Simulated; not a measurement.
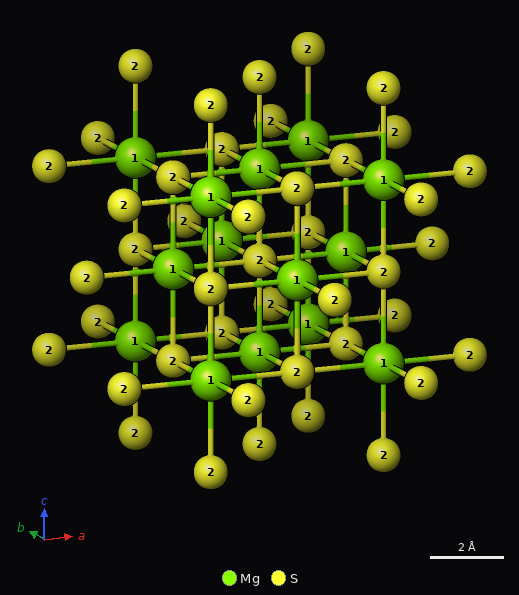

The starting point is crystalline MgS (built on the MgS-type type). Style: ball-and-stick. Shown: the conventional cell (4 times the calculation's cell), slightly off an axis. Lengths and directions refer to the drawn axes.

These are results of DFT PBEsol, scalar-relativistic, plane waves, PAW, not measurements. (plane-wave cutoff 420 eV; k-point mesh 10 × 10 × 10; occupations gaussian; smearing width 0.05 eV; no spin polarisation)

Now this is done to it. All lengths are scaled by −1.4 % (volume −4.0 %), the atoms keeping their fractional coordinates. No relaxation follows.

Input file:
```yaml
crystal:
  lattice:
    - [0.0, 2.5560191935, 2.5560191935]
    - [2.5560191935, 0.0, 2.5560191935]
    - [2.5560191935, 2.5560191935, 0.0]
  atoms:
    - { symbol: Mg, position: [0.0, 0.0, 0.0] }
    - { symbol: S, position: [0.5, 0.5, 0.5] }
basis:
  ecutwfc: 420
  ecutrho_ratio: 4
kpoints:
  mp_grid: { grid: [10, 10, 10] }
hamiltonian:
  xc: pbesol
scf:
  occupations: { method: gaussian, width: 0.05 }
output:
  forces: true
  stress: true
  eigenvalues: true
```

Question: What is the effect?

Answer: Some distances before and after: Mg–S 2.591 → 2.556 Å. The space group stays Fm-3m (No. 225). It costs 7.2 meV per atom. Pressure: 0.0 GPa before, 3.5 GPa after. All forces vanish by symmetry. The gap on the k-mesh: 2.73 eV before, 2.81 eV after.

Drawn alike, the variant:

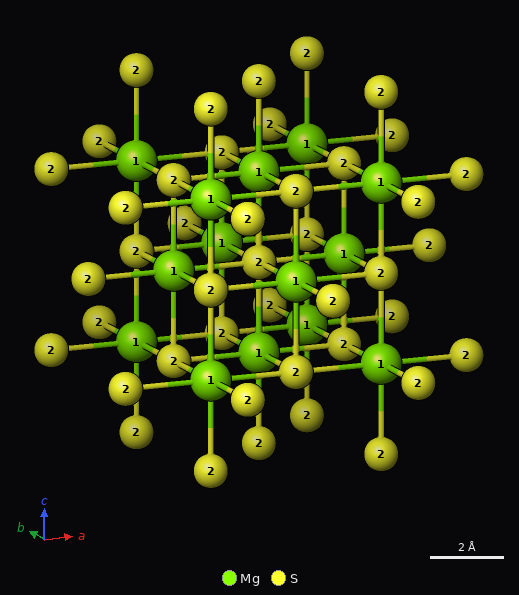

Of two timed runs behind this (PBEsol single point; inputs of 2 atoms), the shorter needed 0.78 s of wall time and the longer 0.79 s, on 4 threads (processor not recorded). The program was a development build.
